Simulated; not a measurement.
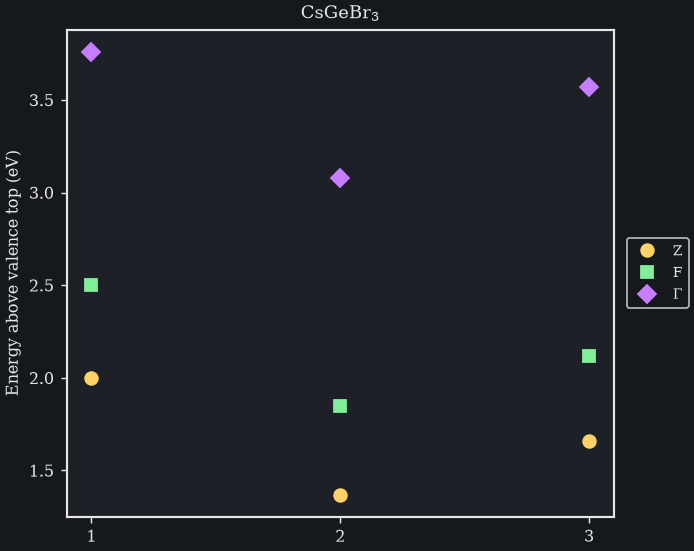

Lowest conduction level at each named k point, counted from the valence-band top at Z, by several methods on one cell of CsGeBr$_{3}$, space group R3m (No. 160), 5 atoms in the primitive cell, relaxed with r2SCAN; a = 7.957 Å, c = 10.178 Å (hexagonal axes). All runs are without spin-orbit coupling and carry no moments. The names follow the standardised cell of this lattice; in reduced coordinates of the cell that was run, Z is (0.5, 0.5, −0.5) and F is (0.5, 0.5, 0).

> Which column is which method? They are r2SCAN, HSE06 and PBE.

1 is HSE06; 2 is PBE; 3 is r2SCAN.

| method | program | Z (eV) | F (eV) | Γ (eV) |
| --- | --- | --- | --- | --- |
| PBE | unnamed code | 1.37 | 1.85 | 3.08 |
| r2SCAN | unnamed code | 1.66 | 2.12 | 3.57 |
| HSE06 | unnamed code | 2.00 | 2.50 | 3.76 |

> Does HSE06 shift these levels rigidly from PBE?

The shifts are +0.63 eV at Z, +0.65 eV at F and +0.68 eV at Γ, and at points that aren't plotted +0.68 eV (L): over the named points that both runs hold, a spread of 0.05 eV on a mean of 0.66 eV, so one shift describes them well.

Settings. PBE: built-in PAW set, 4×4×4 k mesh, 420 eV cutoff, Fermi-Dirac smearing of 0.02 eV. r2SCAN: built-in PAW set, 4×4×4 k mesh, 500 eV cutoff, fixed occupations. HSE06: built-in PAW set, 4×4×4 k mesh, 420 eV cutoff, fixed occupations.

Spin-orbit coupling is left out, which matters for Br and Ge. The cell comes from a database of computed structures, and whether it is the stable form of this composition wasn't checked. LDA, GGA and most meta-GGA functionals understate gaps. r2SCAN and HSE06: the PAW data sets were made with another functional. The names follow the standardised cell of this lattice; in reduced coordinates of the cell that was run, L is (0.5, 0, 0).

Wall-clock times with 5 atoms in the input: PBE single point, 1.6 s; r2SCAN single point, 4.1 s; HSE06 single point, 1.9 min. They ran on 4 threads of AMD EPYC 9R45 (Zen 5). Launch command: `dft run input.yaml --threads 4 --pin off --max-ram 4608MiB --backend cpu --events-out ev --progress --plain --runs-dir out`. Each time covers all that its run computed. The hosts were shared, and the program was a development build.
